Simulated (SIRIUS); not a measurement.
## Nb: 7 runs along one coordinate

System: Nb (Fm-3m, 1 atom in the cell).
Method: Kohn-Sham DFT of a periodic cell, PBEsol, dojo-sr-pbesol-0.4.1-standard, no spin polarisation (SIRIUS 7.10.0).

The 7 runs differ only in the geometry, by an even scaling of the cell at fixed fractional positions. The structure derives from an entry of the Crystallography Open Database.

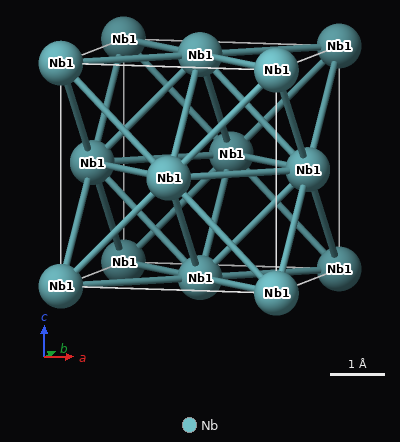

Figure 1. The structure of run 4 (ball-and-stick view of the cell 4 times as large as that of the calculation, set on its symmetry axes, seen slightly off an axis; atoms are numbered from 1 in the order of the input).

### Input of run 4
```
{
  "control": {
    "processing_unit": "cpu",
    "verbosity": 2,
    "num_bands_to_print": 13,
    "print_forces": true,
    "print_stress": true
  },
  "parameters": {
    "electronic_structure_method": "pseudopotential",
    "xc_functionals": ["XC_GGA_X_PBE_SOL", "XC_GGA_C_PBE_SOL"],
    "gk_cutoff": 9.1,
    "pw_cutoff": 18.2,
    "ngridk": [11, 11, 11],
    "shiftk": [0, 0, 0],
    "smearing": "fermi_dirac",
    "smearing_width": 0.0018374661,
    "num_bands": 13,
    "num_mag_dims": 0,
    "num_dft_iter": 100,
    "energy_tol": 1e-08,
    "density_tol": 1e-06
  },
  "iterative_solver": {
    "type": "davidson",
    "min_tolerance": 1e-09,
    "tolerance_scale": [0.1, 0.25]
  },
  "mixer": {
    "type": "anderson",
    "beta": 0.7,
    "max_history": 8
  },
  "settings": {
    "tol_ne": 1e-10,
    "pseudo_grid_cutoff": 6.5
  },
  "unit_cell": {
    "lattice_vectors": [
      [0.0, 3.996770753584, 3.996770753584],
      [3.996770753584, 0.0, 3.996770753584],
      [3.996770753584, 3.996770753584, 0.0]
    ],
    "atom_coordinate_units": "lattice",
    "atom_types": ["Nb"],
    "atom_files": {
      "Nb": "Nb.json"
    },
    "atoms": {
      "Nb": [
        [0.0, 0.0, 0.0]
      ]
    }
  }
}
```

Command:
```bash
upf_to_json Nb.upf
OMP_NUM_THREADS=1 sirius.scf --input=sirius.json --output=out.json --task=0
```

Lattice vectors (Å) and fractional positions of run 4:
```
   0.000000    2.115000    2.115000
   2.115000    0.000000    2.115000
   2.115000    2.115000    0.000000
Nb  0.000000  0.000000  0.000000
```

Run 3 differs from it as follows:
```diff
-      [0.0, 3.996770753584, 3.996770753584],
-      [3.996770753584, 0.0, 3.996770753584],
-      [3.996770753584, 3.996770753584, 0.0]
+      [0.0, 3.969945980506, 3.969945980506],
+      [3.969945980506, 0.0, 3.969945980506],
+      [3.969945980506, 3.969945980506, 0.0]
```

### Results, with one run withheld

| run | volume per atom (Å³) | free energy per atom, from the lowest run given (meV) | pressure (GPa) |
| --- | --- | --- | --- |
| 1 | 17.786 | 2.89 | 3.13 |
| 2 | 18.165 | 0.00 | −0.69 |
| 3 | 18.543 | ? | ? |
| 4 | 18.922 | 19.16 | −7.27 |
| 5 | 19.300 | 39.63 | −10.08 |
| 6 | 19.679 | 66.38 | −12.60 |
| 7 | 20.057 | 98.79 | −14.87 |

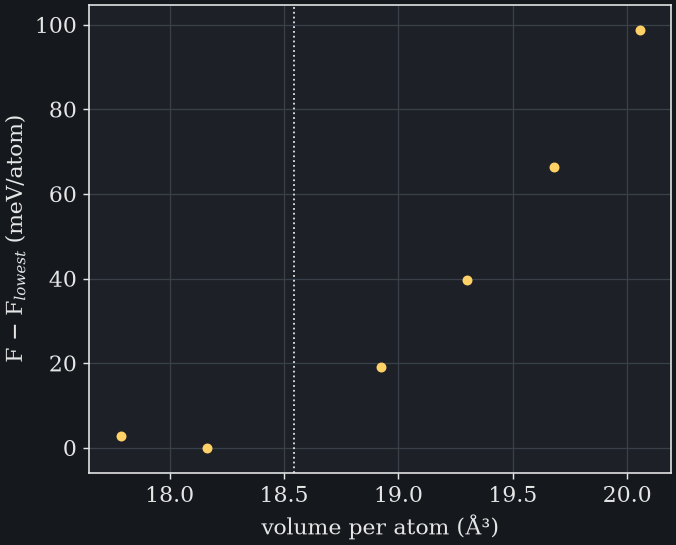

Figure 2. Free energy per atom of the runs given; the dotted line marks run 3.

Fit the runs given and predict run 3.

A cubic polynomial in V^(−2/3) (the Birch–Murnaghan form), fitted to the 6 runs given, misses them by at most 0.03 meV per atom. With x = V^(−2/3) − 0.14066 Å⁻², it reads F = 20.736 − 9456.2 x + 1.0706e+06 x² − 28672 x³ (meV per atom). At run 3 it gives 5.70 meV per atom, and the run itself gives 5.70. The slope of the fit gives a pressure −dF/dV of −4.11 GPa there, and the run prints −4.15 GPa. The fit has its minimum at 18.097 Å³ per atom, where V d²F/dV² gives 177 GPa: the bulk modulus at this level, since symmetry fixes the shape and the positions.

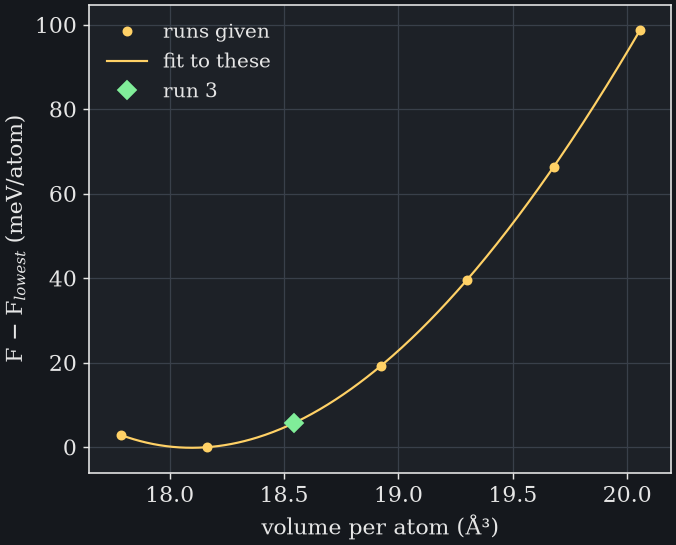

Figure 3. The fit and the withheld run.

### Some lines of the output (run 3)
```
[...]
[find] Total energy                   :     -62.23888565 (Ha),    -124.47777129 (Ry)
[find] Free energy (E-TS)             :     -62.23930726 (Ha),    -124.47861452 (Ry)
[find] Efermi                         :       0.64793466
[find] Total energy                   :     -62.23888581 (Ha),    -124.47777162 (Ry)
[find] Free energy (E-TS)             :     -62.23930745 (Ha),    -124.47861490 (Ry)
[find] Efermi                         :       0.64792632
[find] Total energy                   :     -62.23888586 (Ha),    -124.47777172 (Ry)
[find] Free energy (E-TS)             :     -62.23930748 (Ha),    -124.47861496 (Ry)
[find] Efermi                         :       0.64793411
[find] Total energy                   :     -62.23888587 (Ha),    -124.47777174 (Ry)
[find] Efermi                         :       0.64793506
[find] Free energy (E-TS)             :     -62.23930748 (Ha),    -124.47861497 (Ry)
[find] Efermi                         :       0.64793496
[find] Efermi                         :       0.64793514
```

Time and hardware: 7 timed runs behind this (PBEsol single point) took 18 to 21 s of wall time each (median 19 s), on one thread of Arm Neoverse V2. The hosts were shared, so the times are rough.
